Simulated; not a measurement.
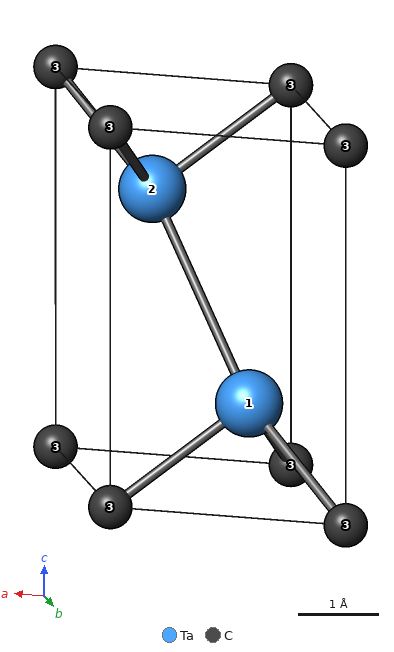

The starting point is a symmetric starting cell of Ta2C. The picture is a ball-and-stick view of the cell of the calculation, seen from a free direction.

Computed with DFT LDA, scalar-relativistic, plane waves, PAW. (plane-wave cutoff 420 eV; k-point mesh 15 × 15 × 8; occupations gaussian; smearing width 0.1 eV; no spin polarisation)

Now this is done to it. All lengths are scaled by +4.1 % (volume +12.7 %), the atoms keeping their fractional coordinates. No relaxation follows. The starting cell wasn't computed here and needn't be at equilibrium, so the pressure needn't be due to the change alone.

Question: What does the calculation give for the changed structure?

Answer: The pressure is −33.0 GPa (not all of it need come from the change, since the unchanged cell can be under pressure at this level too). The principal stresses (compression positive) are −34.1 GPa along c and −32.5 GPa across it. The largest forces, 0.96 eV/Å, act on Ta1 and Ta2; on Ta1 it points along −c. Near-neighbour distances before and after: Ta–Ta 3.106 → 3.232 Å, Ta–Ta 3.071 → 3.196 Å, Ta–Ta 3.039 → 3.162 Å, C–Ta 2.184 → 2.273 Å. The space group stays P-3m1 (No. 164).

Drawn alike, the variant:

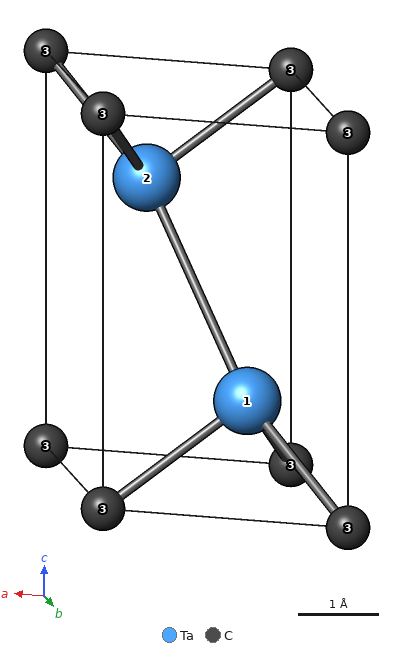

The LDA single point behind this (3 atoms in its input) took 18 s on one thread (processor not recorded). Launch command: `dft run input.yaml --threads 1 --pin off --max-ram 1331MiB --backend cpu --events-out ev --progress --plain --runs-dir out`. The program was a development build.
